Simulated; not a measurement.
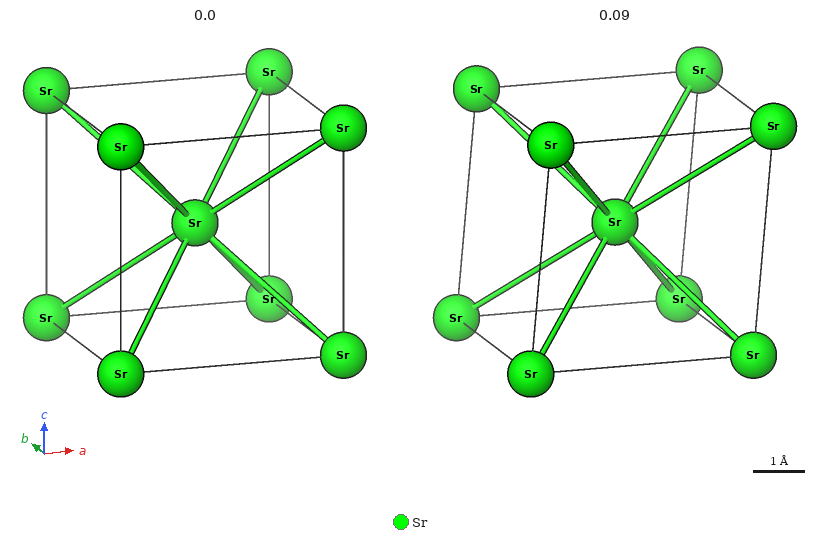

A crystal of Sr (set up in Im-3m), under shear of c along a (cell held, atoms fixed by symmetry), with energies (extrapolated to zero smearing) counted from the relaxed crystal, which is the row at zero. The picture shows the first and the last member. A ball-and-stick model of the cell of the calculation, seen slightly off an axis.

Computed with an electronic-structure code: DFT PBEsol, scalar-relativistic, plane waves, PAW. Set-up: plane-wave cutoff 420 eV; k-point mesh 12 × 12 × 12; occupations gaussian; smearing width 0.1 eV; no spin polarisation.

```json
{"strain": "0.0", "energy (meV/atom)": "0.00", "a (Å)": "4.670", "c (Å)": "4.670"}
{"strain": "0.015", "energy (meV/atom)": "0.56", "a (Å)": "4.670", "c (Å)": "4.670"}
{"strain": "0.03", "energy (meV/atom)": "?", "a (Å)": "?", "c (Å)": "?"}
{"strain": "0.045", "energy (meV/atom)": "5.05", "a (Å)": "4.670", "c (Å)": "4.675"}
{"strain": "0.06", "energy (meV/atom)": "8.94", "a (Å)": "4.670", "c (Å)": "4.678"}
{"strain": "0.09", "energy (meV/atom)": "19.83", "a (Å)": "4.670", "c (Å)": "4.689"}
```

**Fill in the missing row.**

A parabola through three neighbouring rows (0.0, 0.015, 0.045) gives, with Lagrange weights, (−0.3333)(0.00) + (1.0000)(0.56) + (0.3333)(5.05) = 2.24 meV/atom. The calculation gives 2.25 meV/atom (a = 4.670 Å, c = 4.672 Å). The estimate is 0.01 meV/atom too low. From the first member to the last: Sr–Sr 4.044 → 4.169 Å, Sr–Sr 4.044 → 3.927 Å.

The whole series:

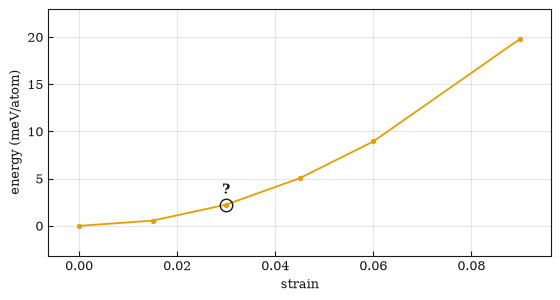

Whether another phase lies lower wasn't checked.

Time and hardware: 6 of the runs behind this (PBEsol single point; inputs of 2 atoms) took 5.7 to 47 s of wall time each (median 33 s), on one thread of Arm Neoverse V1. Launch command: `dft run input.yaml --threads 1 --pin off --max-ram 2560MiB --backend cpu --events-out ev --progress --plain --runs-dir out`. The hosts were shared, and the program was a development build.
